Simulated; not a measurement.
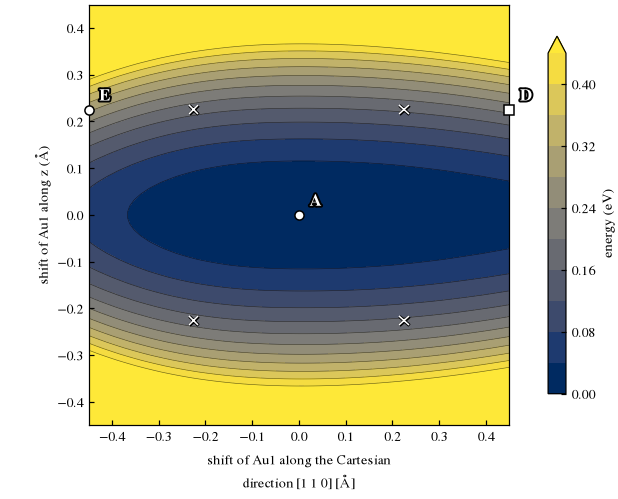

Au (P6_3/mmc, No. 194; 2 atoms in the cell). Atom Au1 is moved over a plane while all other atoms and the cell stay fixed (its periodic images move with it) (x along [1 0 0], y along [1 2 0], z along [0 0 1] of the conventional cell). First axis: shift of Au1 along the Cartesian direction [1 1 0]. Second axis: shift of Au1 along z. The grid has 5 × 5 points; 13 points were computed and 8 follow by symmetry. At 4 points there is no value. Points are written as (first, second). Energies are in eV per cell, from the lowest grid point. The reference cell is the one listed in the database, not relaxed at this level. Theory: DFT PBEsol, scalar-relativistic, plane waves, PAW. Settings: cutoff 420 eV, k-mesh 18×18×10 in the order of the run's cell vectors, gaussian smearing 0.15 eV, no spin polarisation.

Drawn: filled contours, crosses at grid points without a value, one colour for all values above the top of the scale, lettered points. Between grid points the surface is interpolated.

### Rank the lettered points by energy, lowest first.

A (0.00 eV), D (0.21 eV), E (0.29 eV).
